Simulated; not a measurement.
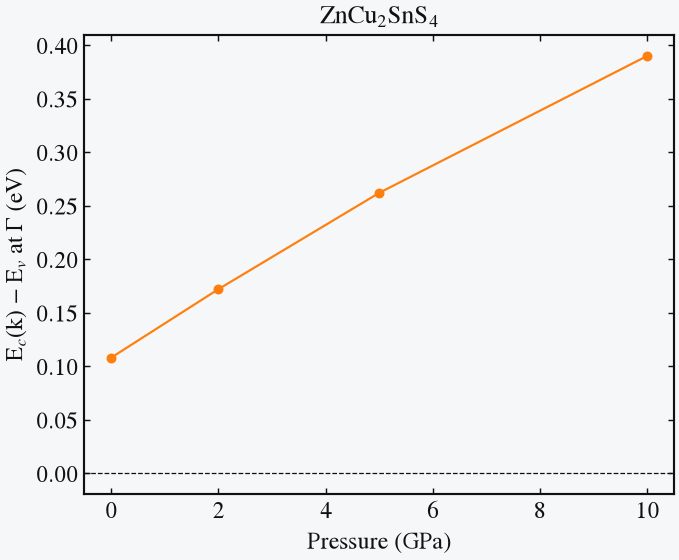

Lowest conduction level at Γ, counted from the valence-band top at Γ.

System: ZnCu₂SnS₄, space group I-4 (No. 82), 8 atoms in the primitive cell. Cell and atoms are relaxed at each pressure; at 0 GPa, a = 5.375 Å, c = 10.747 Å (tetragonal axes). Level of theory: PBEsol, built-in PAW, no spin polarisation, no spin-orbit coupling, 7×7×7 k mesh, 420 eV cutoff.

How does this level move from 0 GPa to 10 GPa?

Answer. Γ rises by 0.28 eV.

What is the pressure coefficient?

Answer. A straight line through the points has a slope of +28 at Γ (meV per GPa).

The values:
| pressure | Γ (eV) | volume (Å³/atom) |
| --- | --- | --- |
| 0 GPa | 0.11 | 19.41 |
| 2 GPa | 0.17 | 18.96 |
| 5 GPa | 0.26 | 18.37 |
| 10 GPa | 0.39 | 17.59 |

Spin-orbit coupling is left out, which matters for Sn. The PAW data sets were made with another functional. LDA, GGA and most meta-GGA functionals understate gaps. A mesh with an odd division misses points of the zone boundary, where a smaller gap can lie.

Cost: 4 timed runs behind this (PBEsol cell relaxation; inputs of 8 atoms) took 94 s to 2 min of wall time each, on 4 threads of Arm Neoverse V1. The hosts were shared with other jobs. The program was a development build.
